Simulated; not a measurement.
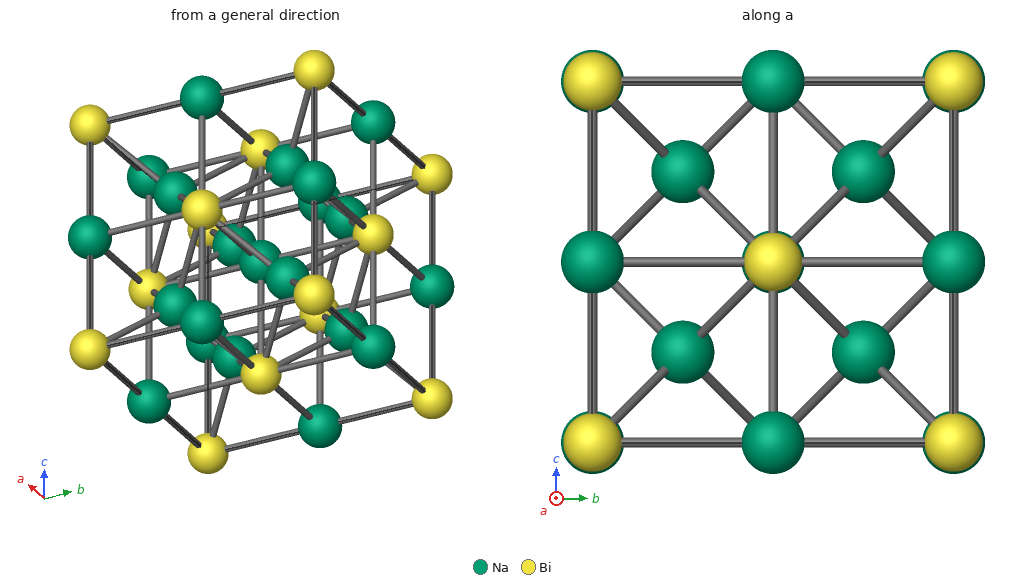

The figure gives a ball-and-stick picture of the atoms, viewed from a general direction and along the a axis. The conventional unit cell is outlined; an atom on or near a face, edge or corner is repeated at each equivalent position.

Lattice: a = 7.46 Å, b = 7.46 Å, c = 7.46 Å, α = 90.00°, β = 90.00°, γ = 90.00°.

A stick is drawn for Bi–Na up to 4.07 Å (cut-off distances).

The composition is Na$_{3}$Bi.

### Lattice type?

Face-centred cubic.

### Space group?

Fm-3m (No. 225), with Na on 8c, Na on 4b and Bi on 4a.

### Which known structure type is this?

D0₃ (BiF₃ or Fe₃Al type).

### Is the bonded network molecular, chain-like, layered or three-dimensional?

The bonds build a three-dimensional framework.

The initial geometry was a structure listed in the Materials Project. The cell was then strained or its atoms displaced on purpose. The program was used for an electronic-structure calculation on it.

The LDA single point behind this (4 atoms in its input) took 5.4 s of wall time on one thread (processor not recorded). Command: `dft run input.yaml --threads 1 --pin off --max-ram 1331MiB --backend cpu --events-out ev --progress --plain --runs-dir out`. The program was a development build.
